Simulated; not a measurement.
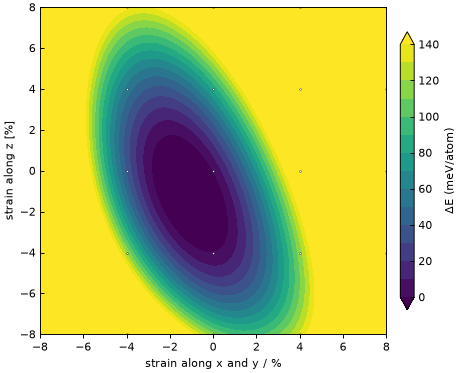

Ir (P6_3/mmc, No. 194; 2 atoms in the cell). The cell is strained homogeneously, by one strain along x and y and another along z, with fractional coordinates fixed (x along [1 0 0], z along [0 0 1] of the conventional cell). Coordinates scanned: (1) strain along x and y; (2) strain along z. The grid has 5 × 5 points. Points are written as (first, second). All energies are given in meV/atom relative to the lowest grid point. The reference cell is the one listed in the database, not relaxed at this level. Computed with DFT PBEsol, scalar-relativistic, plane waves, PAW. Settings: cutoff 420 eV, k-mesh 18×18×12 in the order of the run's cell vectors, gaussian smearing 0.15 eV, no spin polarisation.

In the figure: filled contours, dots at the grid points, one colour for all values above the top of the scale. Between grid points the surface is interpolated.

Question: Estimate the clamped-ion elastic constants that this map fixes.

Answer: With the cell volume of 29.3 Å³, the curvatures of the interpolated surface at its minimum give C₁₁ + C₂₂ + 2C₁₂ ≈ 1800 GPa, C₃₃ ≈ 650 GPa and C₁₃ + C₂₃ ≈ 500 GPa (clamped ions, Cartesian axes of the cell). A stretch of 1 % along z with free sides (kept equal in x and y) would change the in-plane lengths by about −0.28 %.
